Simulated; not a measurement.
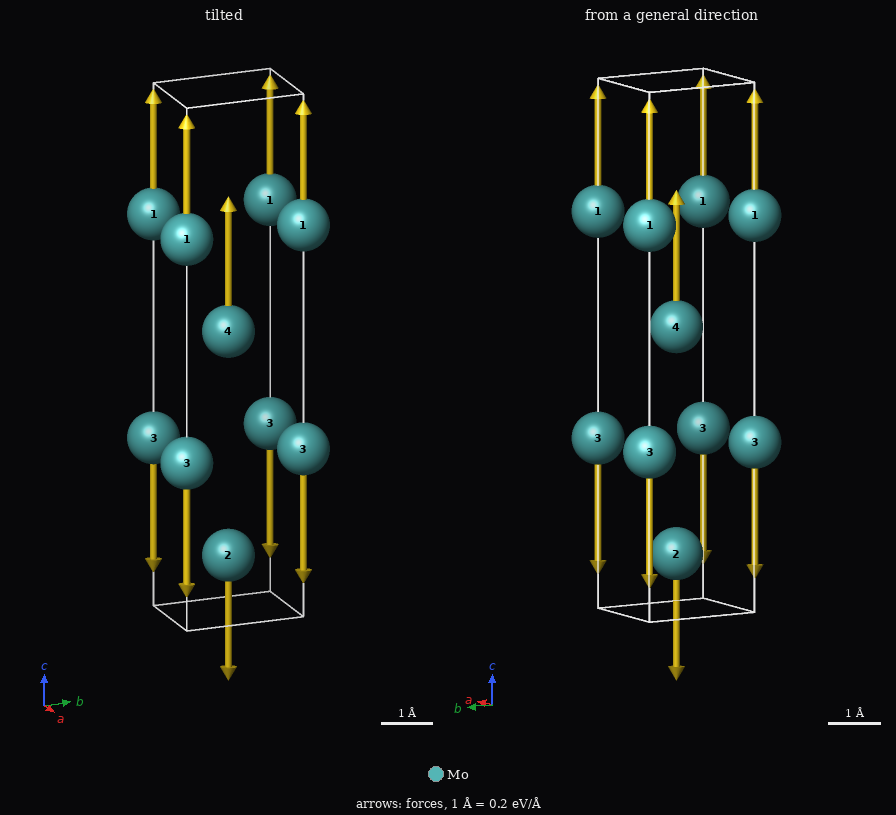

Drawn in the spheres-only manner and seen slightly off an axis and from a general direction. One simulation cell is framed, with atoms on its boundary repeated. The arrows are the computed forces on the atoms.

System: Mo. All computed values are from the program, DFT PBE, scalar-relativistic, plane waves, PAW. Settings: a cutoff energy of 420 eV, a 23×23×7 k-point mesh, Gaussian smearing of 0.15 eV, no spin polarisation.

Question: Is the structure at a minimum of the energy?

Answer: No. The atoms still feel forces of up to about 0.44 eV/Å, far above a usual threshold of 0.01 to 0.03 eV/Å.

The structure comes from a structure as deposited in the Crystallography Open Database. The cell was then strained or its atoms displaced on purpose. It was run through an electronic-structure code as a DFT input.

The PBE single point behind this (4 atoms in its input) needed 43 s of wall time on 2 threads of Arm Neoverse V1, with a peak memory of 1.2 GiB. The host was shared, and the program was a development build.
